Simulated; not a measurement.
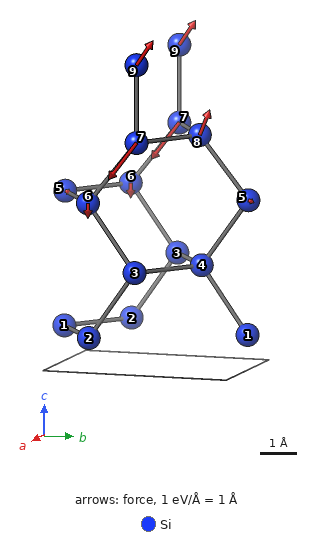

Starting geometry of a slab of composition Si (cut from the Fd-3m phase) with the computed forces as red arrows. The picture is a ball-and-stick view of the cell of the calculation, outlined in the plane, without the vacuum, seen slightly off an axis.

Case: Si put at a top Si site. The slab is the (1 1 0) face of Si with Si on it. 4 atoms are held fixed.

Computed with DFT PBEsol, scalar-relativistic, plane waves, PAW. Settings: plane-wave cutoff 420 eV; k-point mesh 8 × 6 × 1; occupations gaussian; smearing width 0.05 eV; collinear spin; dipole correction; atoms relaxed in a fixed cell; force threshold 0.03 eV/Å; at most 70 steps.

Question: What follows when this structure is relaxed?

Answer: It isn't relaxed: the largest force vector, on Si7, is 1.40 eV/Å. The final displacements have little in common with the starting forces (cosine between the two patterns 0.08). Over 11 accepted moves (13 points after the start) the energy falls by 1.144 eV per cell of the calculation. Largest force component: 1.1 eV/Å at the start, 0.02 eV/Å at the end. The line search rejected the trial step at point 10 of the run, counted from 0. 1 step only repeated the SCF at the same geometry. The largest move is that of Si9, 1.85 Å at 68° to the normal (−c side). The cell stays as it was. Among the contacts that change: Si8–Si9 3.188 → 2.466 Å, Si7–Si8 2.288 → 2.557 Å, Si7–Si9 2.220 → 2.408 Å, Si6–Si7 2.298 → 2.379 Å. Bond angles that change, for instance: Si8–Si7–Si9 90.0° → 59.5°, Si8–Si7–Si8 114.2° → 97.4°, Si3–Si6–Si7 105.4° → 119.8°. The program noted that the starting moments weren't kept.

Limits of the set-up: the periodic images lie only 3.8 Å apart, so the values are limited by the cell's size.

The PBEsol relaxation behind this (9 atoms in its input) took 5.1 min on 2 threads of Intel Xeon 6975P-C (Granite Rapids), with a peak memory of 1 GiB. Launch command: `dft run input.yaml --threads 2 --pin off --max-ram 5120MiB --backend cpu --events-out ev --progress --plain --runs-dir out`. The host was shared, so the time is rough. The program was a development build.
